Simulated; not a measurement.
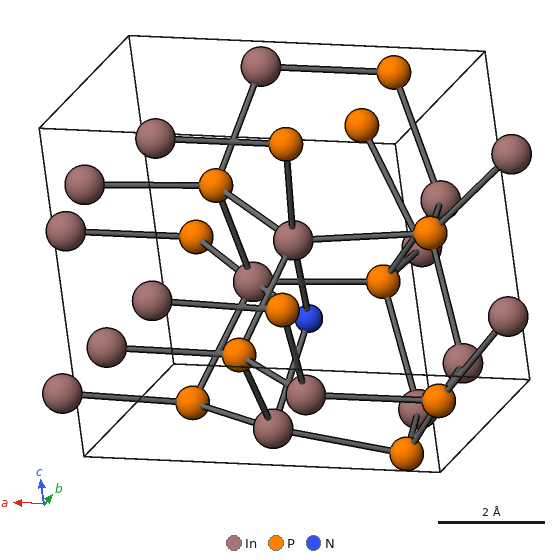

An orthographic ball-and-stick view of the structure, from a general direction. The parallelepiped is the supercell. The host is InP, in a cell of 16 sites, and the cell carries a charge of -2.

Q: Which defect is modelled here, and what are its neighbours?

A: An interstitial nitrogen atom. It is bonded to three In in a trigonal pyramidal arrangement at about 2.3 Å.

Run with DFT PBE, scalar-relativistic, plane waves, PAW and these settings: a 420 eV plane-wave basis, k-points on a 4×4×4 grid, Gaussian smearing of 0.01 eV, collinear spins.

Q: Does a spin moment come with the defect?

A: Yes, a net moment of 1.0 μB per cell in this solution.

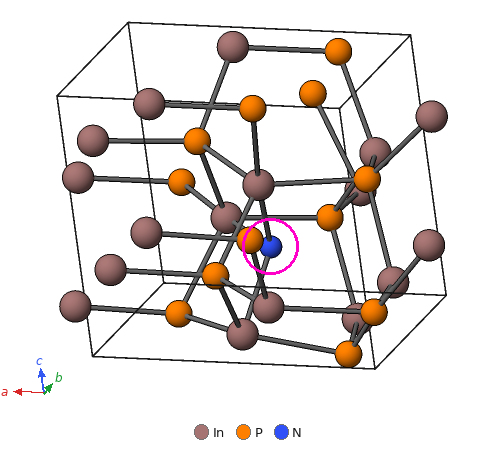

The same cell with a ring at the defect's site.

The atoms were relaxed in the host's cell with DFT PBE, scalar-relativistic, plane waves, PAW.

The PBE relaxation behind this (17 atoms in its input) needed 2.6 min of wall time on 4 threads of virtual AMD Turin (Zen 5), with a peak memory of 1.6 GiB. The machine was shared with other jobs. The program was a development build.
